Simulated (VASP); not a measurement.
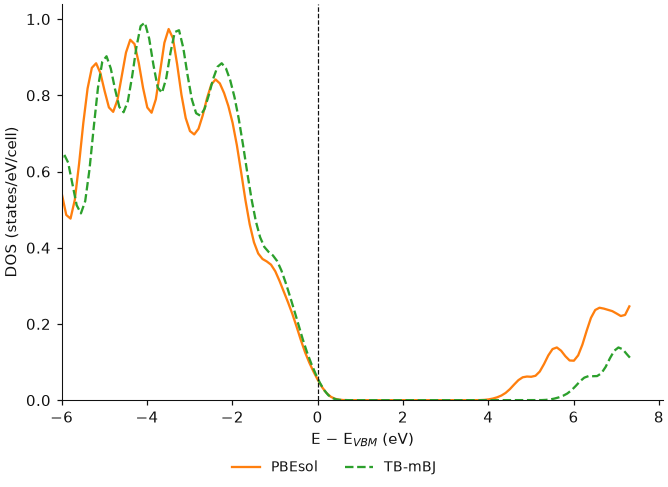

Total densities of states of zincblende BN, space group F-43m (No. 216), 2 atoms in the primitive cell (cubic a = 3.607 Å), by two methods on the same cell. The DOS curves are built from the levels of the k mesh with Gaussians 0.55 eV wide, which also blur the band edges; ripples of that width can come from the mesh. Each is counted from its own valence-band top.

Question: What changes from one method to the other?

Answer: PBEsol gives a gap of 4.28 eV and TB-mBJ gives a gap of 5.80 eV. No single filled peak stands out in both curves.

Settings. PBEsol: VASP PAW PBE potentials, release 64 (B, N), no spin polarisation, no spin-orbit coupling, 12×12×12 k mesh, 520 eV cutoff, Gaussian smearing of 0.02 eV (VASP). TB-mBJ: VASP PAW PBE potentials, release 64 (B, N), no spin polarisation, no spin-orbit coupling, 12×12×12 k mesh, 520 eV cutoff, Gaussian smearing of 0.02 eV (VASP 6.6.1).

Gaps are the smallest over all k points computed. The PAW data sets were made with another functional. The usual form of BN is layered hexagonal. The cell was derived from a database entry in an earlier step, so it needn't be the measured one. TB-mBJ: this is a model potential built to give gaps, with no total energy. LDA, GGA and most meta-GGA functionals understate gaps.

Wall time of the runs with 2 atoms in the input: PBEsol band structure, 14 s; TB-mBJ band structure, 42 s. They ran on one MPI rank of Intel Xeon Platinum 8259CL (Skylake/Cascade Lake). Launch command: `mpirun -np 1 vasp_std > vasp.out`. Each time covers all that its run computed. The hosts were shared with other jobs, which can slow a run.
